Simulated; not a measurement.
A periodic structure is given below.

```cif
data_structure
_symmetry_space_group_name_H-M 'P 1'
_symmetry_Int_Tables_number 1
_cell_length_a 3.8080
_cell_length_b 3.8080
_cell_length_c 3.8183
_cell_angle_alpha 90.000
_cell_angle_beta 90.000
_cell_angle_gamma 90.000
_cell_volume 55.37
loop_
_atom_site_label
_atom_site_type_symbol
_atom_site_fract_x
_atom_site_fract_y
_atom_site_fract_z
_atom_site_occupancy
La1 La 0.50000 0.50000 0.50000 1
Ag1 Ag 0.00000 0.00000 0.00000 1
```

> Describe what this structure looks like.

The formula is LaAg. Strictly the space group is P4/mmm (No. 123, within 0.01 Å). It is a distorted form of a primitive cubic structure, space group Pm-3m (No. 221) within 0.25 Å: caesium chloride (CsCl, B2) type. With Z = 1, the cell contains 1 La, 1 Ag. Around each La lie eight Ag in a cubic arrangement at 3.30 Å. Each Ag is bonded to eight La in a cubic arrangement at 3.30 Å. The bonds build a three-dimensional framework.

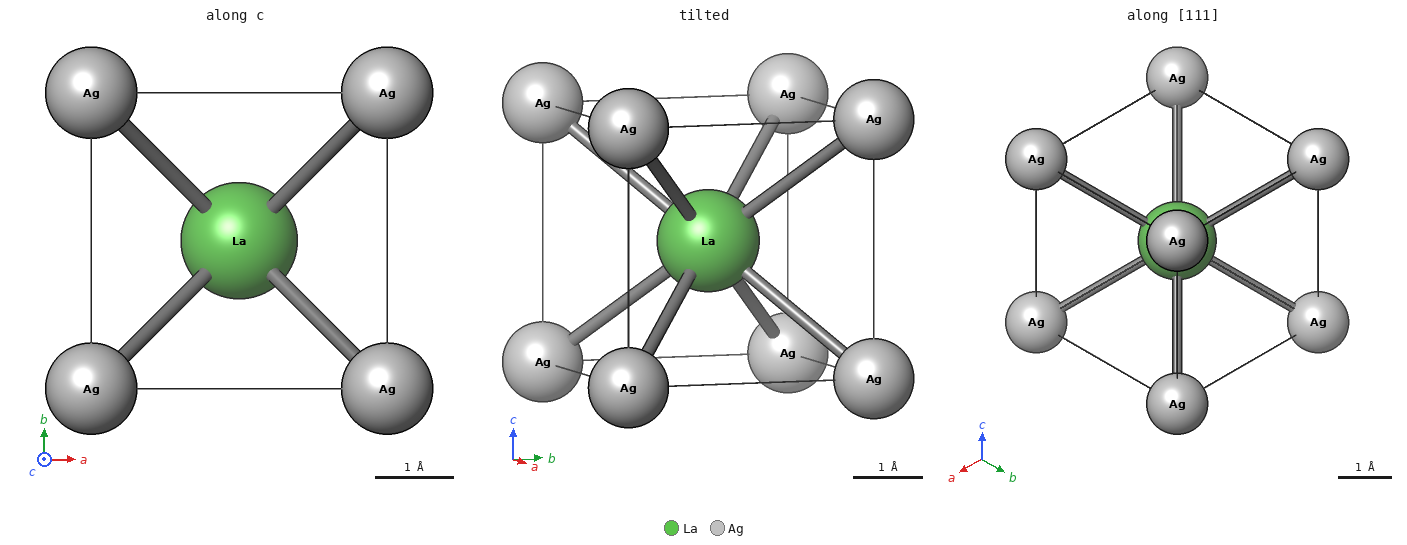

Ball-and-stick drawing of the structure, looking along the c axis, slightly off an axis and along [111]. The wireframe shows the unit cell.

The initial geometry was a structure listed in the Materials Project. Earlier steps of the study may have refined or changed the cell and positions. The program was used for an electronic-structure calculation on it.

Cost: the run behind this (2 atoms in its input) took 87 s (wall time) on one thread (processor not recorded). The program was a development build.
